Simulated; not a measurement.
Run report: La$_{2}$O$_{3}$, geometry relaxation (part 1 of 3)

System: La$_{2}$O$_{3}$ (P1, 30 atoms in the cell).
Method: DFT PBE, scalar-relativistic, plane waves, PAW, no spin polarisation.

The structure derives from an entry of the Crystallography Open Database. It belongs to a series of runs on one base structure; here: the perfect supercell shaken and relaxed. Figures and captions count atoms from 1; the log counts them from 0 in places.

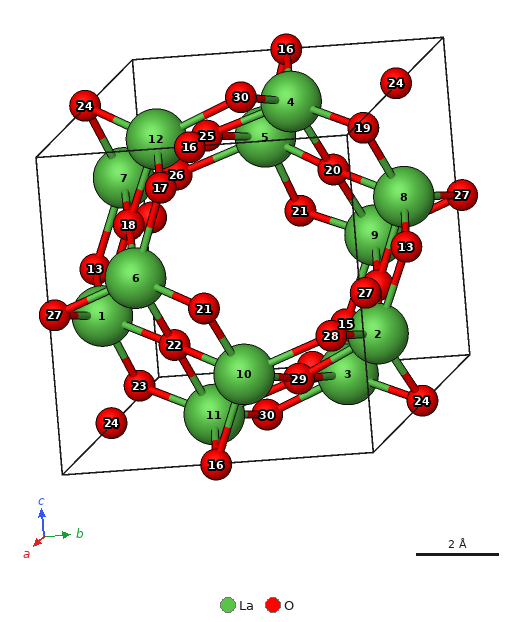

**Figure 1.** The structure as given in the input (ball-and-stick view of the cell of the calculation, seen slightly off an axis; atoms are numbered from 1 in the order of the input).

Summary

| quantity | value |
| --- | --- |
| outcome | converged |
| space group (tolerance 0.01 Å) | P1 (1) |
| electrons treated | 240 |
| free energy | −85266.1312 eV |
| Fermi energy | 6.608 eV |
| gap on the k-point mesh | 2.39 eV |
| final volume | 693.32 Å³ |
| largest force (length of the vector) at the end | 0.031 eV/Å |
| final cell | a = 9.155 Å, b = 9.155 Å, c = 9.155 Å, α = 74.13°, β = 74.13°, γ = 74.13° |
| hardware | 8 threads of Arm Neoverse V1, 24 GiB of memory available, shared host |
| wall time | 56 s (CPU time 7.3 min) |
| peak memory | 2.3 GiB |

Input file
```yaml
crystal:
  lattice:
    - [-6.3714838384, 4.7e-09, -6.5735157773]
    - [3.1857419233, 5.5178668615, -6.5735157773]
    - [3.1857419152, -5.5178668662, -6.5735157773]
  atoms:
    - { symbol: La, position: [0.7492998429, 0.0863475237, 0.4174143193] }
    - { symbol: La, position: [0.5860457928, 0.90816078, 0.2534065041] }
    - { symbol: La, position: [0.4215443985, 0.7465053358, 0.0856971789] }
    - { symbol: La, position: [0.2535355218, 0.5806817263, 0.9055365658] }
    - { symbol: La, position: [0.0776154836, 0.4304796929, 0.7506833971] }
    - { symbol: La, position: [0.9148203968, 0.2576746728, 0.5755791625] }
    - { symbol: La, position: [0.4161713316, 0.0794724759, 0.7502818629] }
    - { symbol: La, position: [0.2461108549, 0.9137804443, 0.5797302858] }
    - { symbol: La, position: [0.0748321704, 0.7539287824, 0.4169339398] }
    - { symbol: La, position: [0.9226366324, 0.5818638395, 0.2516396439] }
    - { symbol: La, position: [0.7509693047, 0.4185893046, 0.0840101922] }
    - { symbol: La, position: [0.5888201782, 0.2526139828, 0.9133807864] }
    - { symbol: O, position: [0.5020278236, 0.9938251803, 0.495148352] }
    - { symbol: O, position: [0.3358241678, 0.8374032928, 0.334122112] }
    - { symbol: O, position: [0.1651617008, 0.6676214867, 0.1705485943] }
    - { symbol: O, position: [0.0027643508, 0.4954933774, -0.001426466] }
    - { symbol: O, position: [0.8328500666, 0.3345916452, 0.8297526129] }
    - { symbol: O, position: [0.6669348519, 0.167432688, 0.6737300778] }
    - { symbol: O, position: [0.3356201817, 0.8323163999, 0.8301444179] }
    - { symbol: O, position: [0.1656996564, 0.6684283193, 0.6579087252] }
    - { symbol: O, position: [1.0085894579, 0.4998285074, 0.4916083593] }
    - { symbol: O, position: [0.8304059687, 0.3365723882, 0.3332797641] }
    - { symbol: O, position: [0.6766741711, 0.1624981662, 0.1701260399] }
    - { symbol: O, position: [0.49733471, 0.0028285329, 0.0082058039] }
    - { symbol: O, position: [0.3331127743, 0.3295826246, 0.8404093262] }
    - { symbol: O, position: [0.1626577651, 0.1656459584, 0.6769334035] }
    - { symbol: O, position: [-0.0056064038, 0.0160624527, 0.5001304818] }
    - { symbol: O, position: [0.8314287158, 0.840479771, 0.3269728235] }
    - { symbol: O, position: [0.669906455, 0.6715682583, 0.154079664] }
    - { symbol: O, position: [0.4981494648, 0.5032862393, 0.9998567279] }
basis:
  ecutwfc: 420
  xc_grid: 2
kpoints:
  mp_grid: { grid: [2, 2, 2], shift: [0.5, 0.5, 0.5] }
hamiltonian:
  xc: pbe
scf:
  occupations: { method: gaussian, width: 0.02 }
output:
  forces: true
  stress: false
  eigenvalues: true
relax:
  adjacent_minimum: "off"
  f_tol: 0.03
  max_steps: 25
```

Launched with:
```bash
dft run input.yaml --threads 8 --pin off --max-ram 14336MiB --backend cpu --events-out ev --progress --plain --runs-dir out
```

Log
```
Engine: dft, aarch64-unknown-linux-gnu
Pseudopotentials: kind: paw
Pseudopotential: La, paw, valence charge 11, recommended cutoff 420 eV (normal), La.paw
Pseudopotential: O, paw, valence charge 6, recommended cutoff 420 eV (normal), O.paw
Functional definition: PBE
  parameter kappa = 0.804
  parameter beta = 0.06672455060314922
  exchange = pbe_x(kappa = kappa, mu = beta*pi^2/3)
  correlation = pbe_c(beta = beta)
Crystal: 30 atoms, lattice volume = 693.315 Å³
Basis set: ecut = 420 eV, 13539 PW (Γ), exchange–correlation on 128×128×128 points (8 copies of the dense FFT grid, shifted against one another)
Bands: 150, of which v1, the nominal top of the filled ones, is band 120 counted from 1 (119 counted from 0)
Symmetry: 1 space group operations
Space group: P1 (ITA 1), of the structure as read, at distance tolerance 8.9e-5 Å
k-points: 4 of 8 (time reversal used)
Non-local potential: La, projectors of the file, l = 0: 3, l = 1: 2, l = 2: 2, l = 3: 3
Non-local potential: O, projectors of the file, l = 0: 2, l = 1: 2, l = 2: 1
PAW form: soft (Blöchl's): semilocal exchange-correlation on the pseudo side does not see the compensation charge
PAW one-centre angular grid: La, 590 points (default); XC on 64 Gauss nodes
PAW one-centre angular grid: O, 110 points (default); XC on 64 Gauss nodes
Initial density: superposition of atomic densities (neutral atoms: chi_scale 0, normalization atom), corrected by the library's trained network
Initial wavefunctions: pseudopotential atomic-orbital guess
Functional: x = pbe(κ = 0.804, μ = 0.2195149727645171), c = pbe(β = 0.06672455060314922)
SCF iter   1: F=—  HF=-85265.441546 eV  |F-HF|=—  |Δ(HF+E_count)|=         —  Δρ=3.50e-3  dr2=9.67e-2  ethr=1.77e-3  ⟨swp⟩=8.0  Hψ=2737  notcnv=0  defer=56
preconditioner: auto → Resta (q_TF=auto, 2.286 Å⁻¹)  ε∞=3.9  [insulator: Δε(μ)=2.301 eV  Ē_g=12.152 eV  σ=0.020 eV  W_gap=1.00  n_scr=142 (ndim 8)  ℏωp=20.7 eV  f_vac=0.258  D(μ)=0.00/eV (n_scr^D=0)  ε∞_Penn≈3.9]
SCF iter   2: F=—  HF=-85265.465940 eV  |F-HF|=—  |Δ(HF+E_count)|=   2.44e-2  Δρ=2.26e-3  dr2=3.44e-2  ethr=4.03e-5  ⟨swp⟩=5.2  Hψ=1277  notcnv=0  defer=96
SCF iter   3: F=—  HF=-85265.482256 eV  |F-HF|=—  |Δ(HF+E_count)|=   1.63e-2  Δρ=1.15e-3  dr2=1.32e-2  ethr=1.43e-5  ⟨swp⟩=3.0  Hψ=748  notcnv=0  defer=96
SCF iter   4: F=—  HF=-85265.504862 eV  |F-HF|=—  |Δ(HF+E_count)|=   2.26e-2  Δρ=2.79e-4  dr2=9.79e-4  ethr=5.51e-6  ⟨swp⟩=5.0  Hψ=1115  notcnv=0  defer=96
SCF iter   5: F=—  HF=-85265.508444 eV  |F-HF|=—  |Δ(HF+E_count)|=   3.58e-3  Δρ=3.16e-4  dr2=6.89e-4  ethr=4.08e-7  ⟨swp⟩=2.8  Hψ=985  notcnv=0  defer=96
SCF iter   6: F=—  HF=-85265.508439 eV  |F-HF|=—  |Δ(HF+E_count)|=   4.81e-6  Δρ=8.67e-5  dr2=6.76e-5  ethr=2.87e-7  ⟨swp⟩=2.0  Hψ=947  notcnv=0  defer=96
SCF iter   7: F=-85265.508466 eV  HF=-85265.508468 eV  |F-HF|=2.76e-6  |Δ(HF+E_count)|=   2.94e-5  Δρ=2.61e-5  dr2=8.15e-6  ethr=9.37e-9  ⟨swp⟩=29.0  Hψ=4071  notcnv=0
SCF 1 converged in 7 iterations: F = -85265.508466 eV  dr2 = 8.15e-6
  greatest PAW one-centre occupation: 0.972 electrons in one spin orbital (limit 2), on the La atom at site 5 (counted from 0), in its partial waves of l = 0
relax step   1: F+E_penalty+E_count = -85265.50846557 eV  Δ(F+E_penalty+E_count) = +0.000e0 eV  max|allowed force component| = 1.363e0 eV/Å  Δτ_max = 0.0000 Å  (7 SCF iters, dr2 threshold 2.25e-5 eV, accepted)
Initial density: handed on by an earlier stage of this run
Initial wavefunctions: those handed on with the density
iter 1 solved again at ethr=6.02e-4 eV; its pass at ethr=3.10e-3 eV (dr2=1.44e0 eV) is discarded
SCF iter   1: F=—  HF=-85265.887235 eV  |F-HF|=—  |Δ(HF+E_count)|=         —  Δρ=1.28e-2  dr2=1.42e0  ethr=6.02e-4  ⟨swp⟩=1.2  Hψ=2882  notcnv=0  defer=76
preconditioner: auto → Resta (q_TF=auto, 2.286 Å⁻¹)  ε∞=3.9  [insulator: Δε(μ)=2.031 eV  Ē_g=12.132 eV  σ=0.020 eV  W_gap=1.00  n_scr=142 (ndim 8)  ℏωp=20.7 eV  f_vac=0.253  D(μ)=0.00/eV (n_scr^D=0)  ε∞_Penn≈3.9  vacuum switching on, ρ_ref=1.1e-2 e/Å³]
SCF iter   2: F=—  HF=-85265.626397 eV  |F-HF|=—  |Δ(HF+E_count)|=   2.61e-1  Δρ=6.65e-3  dr2=2.65e-1  ethr=5.91e-4  ⟨swp⟩=3.5  Hψ=862  notcnv=0  defer=78
SCF iter   3: F=—  HF=-85265.582251 eV  |F-HF|=—  |Δ(HF+E_count)|=   4.41e-2  Δρ=3.30e-3  dr2=7.61e-2  ethr=1.10e-4  ⟨swp⟩=4.5  Hψ=1176  notcnv=0  defer=96
SCF iter   4: F=—  HF=-85265.572378 eV  |F-HF|=—  |Δ(HF+E_count)|=   9.87e-3  Δρ=8.01e-4  dr2=4.96e-3  ethr=3.17e-5  ⟨swp⟩=3.8  Hψ=967  notcnv=0  defer=96
SCF iter   5: F=—  HF=-85265.573767 eV  |F-HF|=—  |Δ(HF+E_count)|=   1.39e-3  Δρ=6.74e-4  dr2=3.09e-3  ethr=2.07e-6  ⟨swp⟩=2.8  Hψ=1019  notcnv=0  defer=96
SCF iter   6: F=—  HF=-85265.573460 eV  |F-HF|=—  |Δ(HF+E_count)|=   3.07e-4  Δρ=1.26e-4  dr2=1.24e-4  ethr=1.29e-6  ⟨swp⟩=2.0  Hψ=978  notcnv=0  defer=96
SCF iter   7: F=-85265.573511 eV  HF=-85265.573528 eV  |F-HF|=1.76e-5  |Δ(HF+E_count)|=   6.84e-5  Δρ=6.60e-5  dr2=2.97e-5  ethr=4.17e-8  ⟨swp⟩=26.0  Hψ=5393  notcnv=0
SCF 2 converged in 7 iterations: F = -85265.573511 eV  dr2 = 2.97e-5
  greatest PAW one-centre occupation: 0.972 electrons in one spin orbital (limit 2), on the La atom at site 10 (counted from 0), in its partial waves of l = 0
relax step   2: F+E_penalty+E_count = -85265.57351063 eV  Δ(F+E_penalty+E_count) = -6.505e-2 eV  max|allowed force component| = 1.622e0 eV/Å  Δτ_max = 0.1948 Å  (7 SCF iters, dr2 threshold 1.00e-4 eV, accepted)
SCF iter   1: F=—  HF=-85266.227394 eV  |F-HF|=—  |Δ(HF+E_count)|=         —  Δρ=7.62e-3  dr2=4.51e-1  ethr=2.33e-3  ⟨swp⟩=7.5  Hψ=1481  notcnv=0  defer=92
preconditioner: auto → Resta (q_TF=auto, 2.286 Å⁻¹)  ε∞=3.9  [insulator: Δε(μ)=2.362 eV  Ē_g=12.193 eV  σ=0.020 eV  W_gap=1.00  n_scr=142 (ndim 8)  ℏωp=20.7 eV  f_vac=0.253  D(μ)=0.00/eV (n_scr^D=0)  ε∞_Penn≈3.9]
SCF iter   2: F=—  HF=-85266.147579 eV  |F-HF|=—  |Δ(HF+E_count)|=   7.98e-2  Δρ=3.93e-3  dr2=8.77e-2  ethr=1.88e-4  ⟨swp⟩=3.8  Hψ=1068  notcnv=0  defer=92
SCF iter   3: F=—  HF=-85266.134495 eV  |F-HF|=—  |Δ(HF+E_count)|=   1.31e-2  Δρ=1.97e-3  dr2=2.71e-2  ethr=3.66e-5  ⟨swp⟩=3.0  Hψ=1053  notcnv=0  defer=92
SCF iter   4: F=—  HF=-85266.131090 eV  |F-HF|=—  |Δ(HF+E_count)|=   3.41e-3  Δρ=4.20e-4  dr2=2.10e-3  ethr=1.13e-5  ⟨swp⟩=3.2  Hψ=814  notcnv=0  defer=92
SCF iter   5: F=—  HF=-85266.131234 eV  |F-HF|=—  |Δ(HF+E_count)|=   1.44e-4  Δρ=2.29e-4  dr2=4.48e-4  ethr=8.75e-7  ⟨swp⟩=2.0  Hψ=887  notcnv=0  defer=92
SCF iter   6: F=—  HF=-85266.131211 eV  |F-HF|=—  |Δ(HF+E_count)|=   2.35e-5  Δρ=1.53e-4  dr2=1.94e-4  ethr=1.87e-7  ⟨swp⟩=2.0  Hψ=939  notcnv=0  defer=92
SCF iter   7: F=-85266.131175 eV  HF=-85266.131191 eV  |F-HF|=1.62e-5  |Δ(HF+E_count)|=   1.95e-5  Δρ=5.39e-5  dr2=3.26e-5  ethr=4.17e-8  ⟨swp⟩=25.5  Hψ=4252  notcnv=0
SCF 3 converged in 7 iterations: F = -85266.131175 eV  dr2 = 3.26e-5
  greatest PAW one-centre occupation: 0.972 electrons in one spin orbital (limit 2), on the La atom at site 11 (counted from 0), in its partial waves of l = 0
relax step   3: F+E_penalty+E_count = -85266.13117506 eV  Δ(F+E_penalty+E_count) = -5.577e-1 eV  max|allowed force component| = 2.783e-2 eV/Å  Δτ_max = 0.0886 Å  (7 SCF iters, dr2 threshold 1.00e-4 eV, accepted)
iter 1 solved again at ethr=1.36e-8 eV; its pass at ethr=3.10e-3 eV (dr2=3.26e-5 eV) is discarded
SCF iter   1: F=—  HF=-85266.131194 eV  |F-HF|=—  |Δ(HF+E_count)|=         —  Δρ=5.39e-5  dr2=3.26e-5  ethr=1.36e-8  ⟨swp⟩=1.0  Hψ=1416  notcnv=0
preconditioner: auto → Resta (q_TF=auto, 2.286 Å⁻¹)  ε∞=3.9  [insulator: Δε(μ)=2.387 eV  Ē_g=12.176 eV  σ=0.020 eV  W_gap=1.00  n_scr=142 (ndim 8)  ℏωp=20.7 eV  f_vac=0.253  D(μ)=0.00/eV (n_scr^D=0)  ε∞_Penn≈3.9]
SCF iter   2: F=—  HF=-85266.131189 eV  |F-HF|=—  |Δ(HF+E_count)|=   4.92e-6  Δρ=3.00e-5  dr2=1.33e-5  ethr=1.36e-8  ⟨swp⟩=2.0  Hψ=724  notcnv=0
SCF iter   3: F=—  HF=-85266.131189 eV  |F-HF|=—  |Δ(HF+E_count)|=   3.65e-7  Δρ=1.77e-5  dr2=6.66e-6  ethr=5.55e-9  ⟨swp⟩=2.0  Hψ=724  notcnv=0
SCF iter   4: F=—  HF=-85266.131189 eV  |F-HF|=—  |Δ(HF+E_count)|=   1.71e-7  Δρ=4.68e-6  dr2=2.65e-7  ethr=2.77e-9  ⟨swp⟩=2.0  Hψ=718  notcnv=0
SCF iter   5: F=-85266.131188 eV  HF=-85266.131189 eV  |F-HF|=3.25e-8  |Δ(HF+E_count)|=   2.65e-8  Δρ=2.72e-6  dr2=4.80e-8  ethr=4.17e-11  ⟨swp⟩=11.5  Hψ=2774  notcnv=0
SCF 4 converged in 5 iterations: F = -85266.131188 eV  dr2 = 4.80e-8
relax step   4: F+E_penalty+E_count = -85266.13118849 eV  Δ(F+E_penalty+E_count) = -1.343e-5 eV  max|allowed force component| = 2.720e-2 eV/Å  Δτ_max = 0.0000 Å  (5 SCF iters, accepted)
```

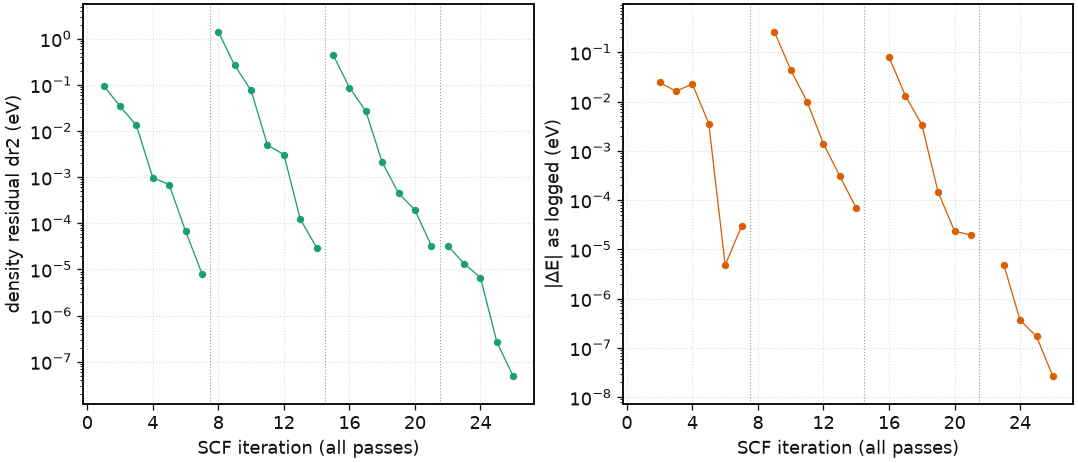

**Figure 2.** Convergence of the self-consistent field: density residual dr2 and size of the energy change against the SCF iteration. The dotted lines part the SCF passes of the relaxation: geometry steps, rejected trials and re-solves on a re-selected basis. The passes take 7, 7, 7 and 5 iterations.

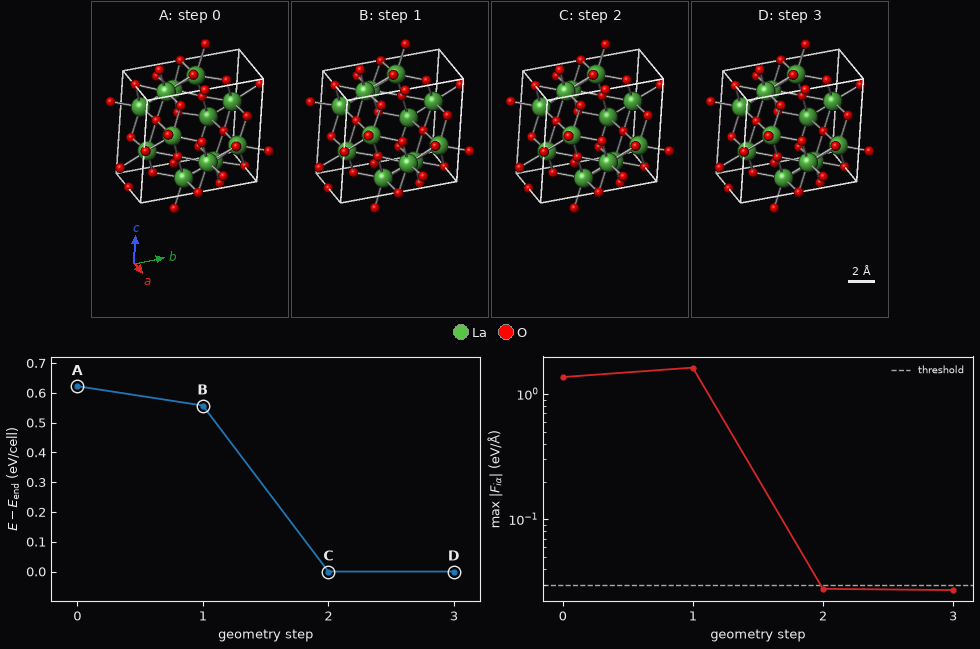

**Figure 3.** Frames of the relaxation (ball-and-stick view of the cell of the calculation, with bonded neighbours outside it, seen slightly off an axis) above the curves, on which the letters mark them (the first geometry is step 0 here and step 1 in the log).

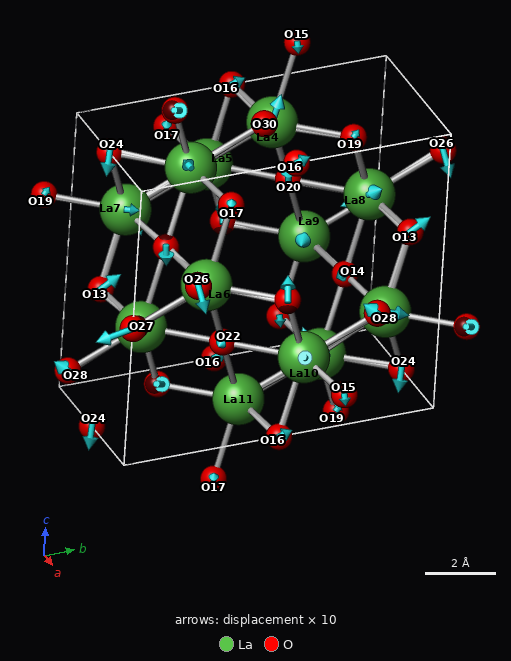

**Figure 4.** Start (faint) and end (solid) with the displacements as teal arrows, magnified 10 times (ball-and-stick view of the cell of the calculation, with bonded neighbours outside it, seen slightly off an axis). The atom that moves furthest is O27 (0.13 Å). Largest moves by element: O 0.13 Å, La 0.11 Å. The cell doesn't change. Among the contacts that change: La4–O15 2.609 → 2.472 Å, La6–O27 2.362 → 2.465 Å, La9–O27 2.571 → 2.468 Å, La5–O16 2.375 → 2.466 Å. Among the angles that change: O16–La5–O21 143.1° → 136.4°, La1–O27–La8 173.3° → 179.8°, La6–O21–La9 174.2° → 179.9°. The space group, which depends on the tolerance, stays P1 (No. 1). Over 3 geometry steps the energy falls by 0.623 eV per cell of the calculation. The largest force component goes from 1.4 to 0.027 eV/Å. (Atoms are counted from 1 in the order of the input.)

```
SCF converged after 5 iterations
Free energy (F): -85266.131188 eV
Harris-Foulkes:  -85266.131189 eV  (|F-HF|=3.25e-8)
Internal energy: -85266.131188 eV  (E = F + TS)
E sigma→0 (E₀):  -85266.131188 eV
Fermi energy:    6.608250 eV
--- Per-component energies (eV) ---
  E_band       = -1099.713712
  E_kinetic    = 5462.508868
  E_local      = -16889.830762  (includes V_loc(G=0)·N_el)
  E_nonlocal   = 2018.840746
  E_hartree    = 6601.580384
  E_xc         = -3015.376104
  E_vxc        = -3483.788440  (∫ρ·V_xc dr)
  E_paw        = -67845.859052  (= ΣΔE_a)
  E_vpaw       = -1410.646053  (= ΣTr[D̂ρ^β])
  E_aug_tail   = 0.043204  (compensation charges beyond the density's cutoff)
  E_ewald      = -11598.038472
  E_smearing   = -0.000000  (= −TS)
  E_closure    = -0.000000  (closes the sum)
  Σ components = -85266.131188   (vs F -85266.131188, Δ=0.00e0)
--- Forces (eV/Å), atoms counted from 1 ---
  atom   1  La    -0.00518225    -0.00010493    -0.00430046
  atom   2  La     0.01021700     0.00794604    -0.00831664
  atom   3  La     0.00468926     0.00137099     0.01069634
  atom   4  La     0.02237679     0.00624458    -0.01332309
  atom   5  La    -0.01168235    -0.00721160     0.00475745
  atom   6  La    -0.00496795    -0.01297189    -0.02250415
  atom   7  La    -0.00092124    -0.01100644    -0.01117786
  atom   8  La     0.01050428     0.00932002    -0.02720341
  atom   9  La    -0.00606083     0.00838805     0.00472431
  atom  10  La     0.01226358    -0.00770597    -0.00719067
  atom  11  La    -0.00177539     0.00174849    -0.00079622
  atom  12  La     0.00626389    -0.00488586    -0.01459005
  atom  13  O     -0.00968919     0.00231901     0.00756902
  atom  14  O      0.00482630    -0.00780146     0.00665592
  atom  15  O     -0.01283720     0.00224275     0.00154916
  atom  16  O     -0.00796357     0.00844123    -0.00139925
  atom  17  O     -0.00311135     0.00447322    -0.00212820
  atom  18  O     -0.00081062     0.00280196     0.00453111
  atom  19  O      0.00076002    -0.00332262     0.00624860
  atom  20  O      0.00230474    -0.00477244     0.00295911
  atom  21  O     -0.00124423     0.00384889     0.00065537
  atom  22  O      0.00203234     0.00777891     0.00079206
  atom  23  O      0.00144499     0.00148452     0.01304741
  atom  24  O     -0.00173044    -0.00744035     0.00958873
  atom  25  O     -0.00263807     0.00067306     0.00736923
  atom  26  O      0.00923545     0.00649290     0.02308555
  atom  27  O      0.01117455     0.00460492     0.01528299
  atom  28  O     -0.01084730    -0.00455534    -0.00078463
  atom  29  O     -0.01063637    -0.00689271    -0.00045400
  atom  30  O     -0.00595542    -0.00149053    -0.00534644
  max |Σ_I F_I| component: 3.94e-5 eV/Å
--- Band table (eV) ---
```
